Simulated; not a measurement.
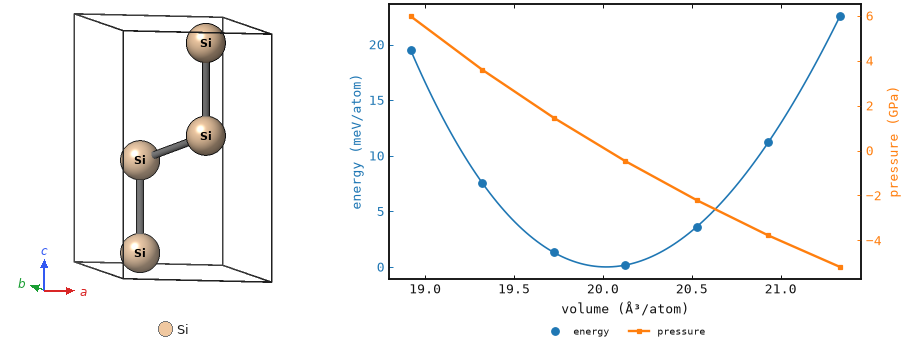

The plot gives the computed energy and pressure against volume for Si, space group P6_3/mmc (No. 194). The conventional cell is drawn beside the plot.

Cell as given: a = 3.831 Å, b = 3.831 Å, c = 6.333 Å, α = 90.00°, β = 90.00°, γ = 120.00°; 4 atoms.

How it was computed, with an electronic-structure code: all-electron LAPW DFT, no spin polarisation; energies at scaled volumes of the given cell, shape and fractions fixed, counted from the fit's minimum, third-order Birch-Murnaghan fit. Level: PBEsol.

| setting | value |
| --- | --- |
| k mesh | 8×8×4 |
| occupations | Fermi–Dirac |
| smearing width | 0.05 eV |
| potentials | all electron LAPW, scalar relativistic |
| program settings | basis error eV/atom 0.002 |

How stiff is the solid, and where is its volume at rest?

Answer. A third-order Birch–Murnaghan fit gives V0 = 20.02 Å³/atom, B0 = 93.6 GPa and B′ = 4.2.

What does the pressure do across the range?

Answer. It falls from 5.98 GPa at volume 18.92 Å³/atom to −5.18 GPa at 21.33 Å³/atom, and changes sign near 20.03 Å³/atom.

Note: the atomic fractions, and in a volume scan the shape, are frozen while scaling, which makes layered, chain and framework solids too stiff.

Time and hardware: the PBEsol equation of state behind this (4 atoms in its input) took 12 s of wall time on 2 threads of AMD EPYC 9R45 (Zen 5). The host was shared, and the program was a development build.
